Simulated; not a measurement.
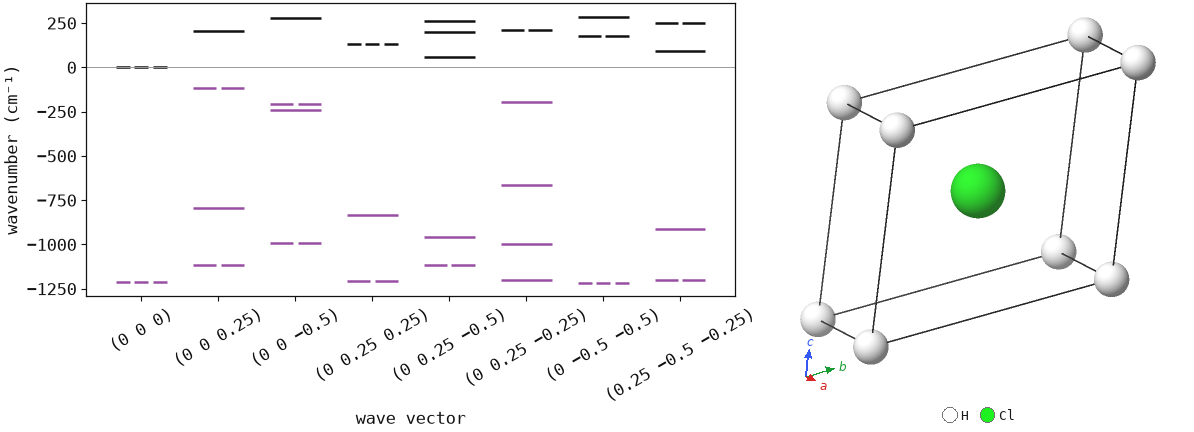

Plotted: phonon frequencies at several wave vectors (in fractions of the reciprocal vectors of the given cell) for HCl, space group Fm-3m (No. 225). Imaginary frequencies are drawn as negative. The cell is drawn beside the plot.

Structure:
```
CELL_PARAMETERS angstrom
0.00000 2.23962 2.23962
2.23962 0.00000 2.23962
2.23962 2.23962 0.00000
ATOMIC_POSITIONS crystal
H 0.00000 0.00000 0.00000
Cl 0.50000 0.50000 0.50000
```

How it was computed, with an electronic-structure code: harmonic phonon frequencies at the irreducible points of a q mesh with atoms at rest in the given cell, q in fractions of the reciprocal cell vectors, no long-range term at q = 0, imaginary frequencies are negative, the first points where there are many; plane waves with PAW datasets. Level: PBE with D3(BJ), no spin polarisation.

- wave cutoff: 420 eV
- k mesh: 16×16×16
- occupations: Fermi–Dirac
- smearing width: 0.15 eV
- pressure: 0 GPa
- phonon method: linear response
- q mesh: 4×4×4

> What do the frequencies say about stability?

29 modes are imaginary at (0 0 0), (0 0 0.25), (0 0 −0.5), (0 0.25 0.25), (0 0.25 −0.5), (0 0.25 −0.25), (0 −0.5 −0.5) and (0.25 −0.5 −0.25), the softest at 1216.7i cm⁻¹, so the structure is dynamically unstable.

> What is the highest frequency?

The highest mode among the wave vectors computed lies at 286.4 cm⁻¹, at (0 −0.5 −0.5).

Note: levels loosely converged; metal sensitive to the k mesh; vibrations at or below zero.

Timing: the PBE+D3(BJ) phonon run behind this took 3 min on 2 threads (processor not recorded). The program was a development build.
